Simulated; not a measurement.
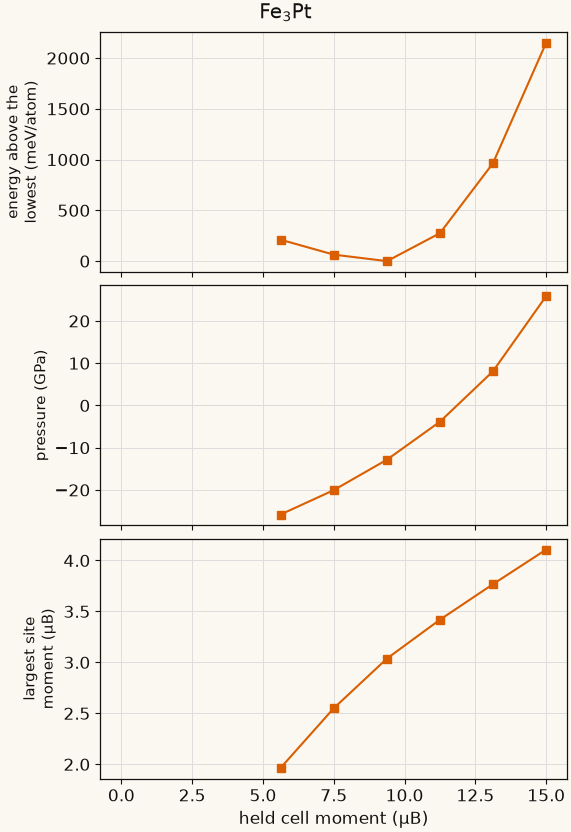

The plot gives the computed energy above the lowest, pressure and largest site moment against held cell moment for Fe₃Pt, space group Pm-3m (No. 221).

Structure:
```
Fe Pt
1.0
     3.87000    0.00000    0.00000
     0.00000    3.87000    0.00000
     0.00000    0.00000    3.87000
Fe Pt
3 1
Cartesian
  0.0000 1.9350 1.9350
  1.9350 0.0000 1.9350
  1.9350 1.9350 0.0000
  0.0000 0.0000 0.0000
```

Computed with an electronic-structure code: fixed-spin-moment curve at fixed atoms: the total collinear moment of the cell is held, energies count from the lowest point of the curve, pressure is positive in compression; plane-wave DFT of a periodic cell. Level: PBE, collinear spin.

cell charge 0 e; exact exchange fraction 0; potentials PAW default; wave cutoff 420 eV; k mesh 12x12x12; occupation rule Gaussian; occupation width 0.1 eV.

The points at held cell moment 0.00 μB, 1.88 μB and 3.75 μB are left out of the plot. What values does the calculation give there?

```tsv
held cell moment (μB)	energy above the lowest (meV/atom)	pressure (GPa)	largest site moment (μB)
0.00	500	-35.1	0.000
1.88	448	-32.4	0.689
3.75	339	-29.9	1.338
```

Limits of the calculation: one run started without moments.

Cost: 9 timed runs behind this (PBE single point; inputs of 4 atoms) took 8.4 to 21 s of wall time each (median 16 s), on 2 threads (processor not recorded). The program was a development build.
